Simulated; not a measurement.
# EuCoGe₃: what the fields show

```yaml
crystal:
  lattice:
    - [4.31887, 0.00000, 0.00000]
    - [0.00000, 4.31887, 0.00000]
    - [0.00000, 0.00000, 9.91027]
  atoms:
    - { symbol: Co, position: [0.00000, 0.00000, 0.65755] }
    - { symbol: Co, position: [0.50000, 0.50000, 0.15755] }
    - { symbol: Eu, position: [0.00000, 0.00000, 0.99650] }
    - { symbol: Eu, position: [0.50000, 0.50000, 0.49650] }
    - { symbol: Ge, position: [0.00000, 0.00000, 0.42757] }
    - { symbol: Ge, position: [0.50000, 0.50000, 0.92757] }
    - { symbol: Ge, position: [0.00000, 0.50000, 0.25074] }
    - { symbol: Ge, position: [0.50000, 0.00000, 0.75074] }
    - { symbol: Ge, position: [0.50000, 0.00000, 0.25074] }
    - { symbol: Ge, position: [0.00000, 0.50000, 0.75074] }
```

Space group I4mm; a structure from a database of computed crystals, not necessarily the ambient phase; no Hubbard U on the f states and no spin–orbit coupling; spin-polarised.

Theory: DFT PBE, scalar-relativistic, plane waves, PAW.

The density is the valence pseudo-density of a PAW calculation; it isn't the true density close to the nuclei.

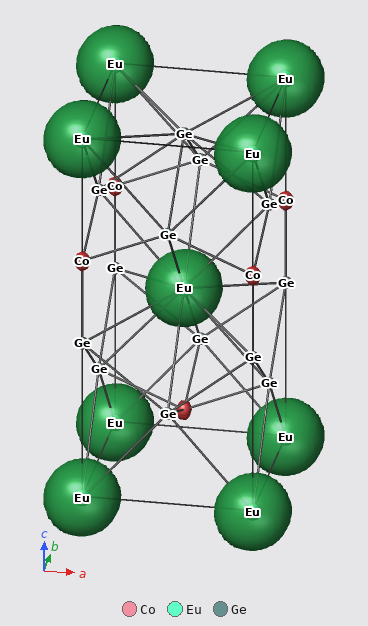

Figure 1. Isosurfaces of the spin density at +0.15 (green) and −0.15 e/Å³ (red), seen at an oblique angle. Sticks mark near contacts.

Question: Where is the spin, and how is it ordered?

Answer: The spin density sits on Eu: +6.6 μB (×2) in one cell of 10 atoms, with smaller moments on other sites: Co (up to −0.06 μB): parallel moments, as they must be, since the calculation's own cell holds one magnetic site. The cell of the calculation (5 atoms) carries 6.7 μB of net spin moment.

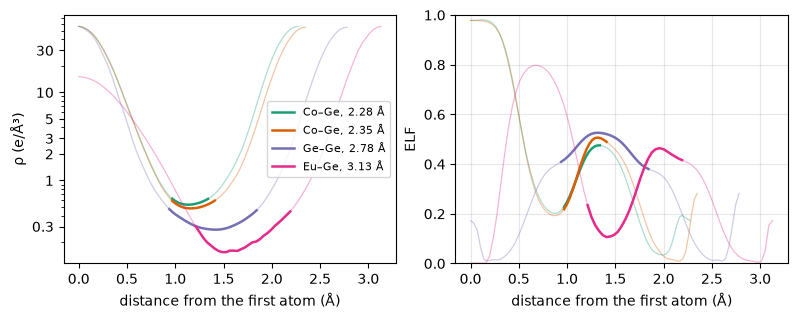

Figure 2. Valence electron density and electron localisation function along straight lines between neighbouring atoms. Thin, pale parts lie inside the atomic spheres.

Question: What can be read from the curves?

Answer: Co–Ge (2.28 Å): the density is about 0.53 e/Å³ at the midpoint; the ELF is about 0.40 at the midpoint.
Co–Ge (2.35 Å): ρ is about 0.48 e/Å³ halfway; the ELF is about 0.45 at the midpoint.
Ge–Ge (2.78 Å): ρ is about 0.28 e/Å³ halfway; the ELF reaches about 0.55 near the midpoint.
Eu–Ge (3.13 Å): the density is about 0.16 e/Å³ at the midpoint; the ELF is about 0.15 at the midpoint: no localised pair shows between them.

Question: Does the calculation make it a metal, or give it a gap?

Answer: It has no gap at the Fermi level at this level of theory.

The PBE cell relaxation behind this (5 atoms in its input) took 2 min of wall time on 8 threads of AMD EPYC 7R43 (Zen 3), with a peak memory of 1.1 GiB. Launch command: `dft run input.yaml --threads 8 --pin off --max-ram 14336MiB --backend cpu --events-out ev --progress --plain --runs-dir out`. The host was shared, so the time is rough. The program was a development build.
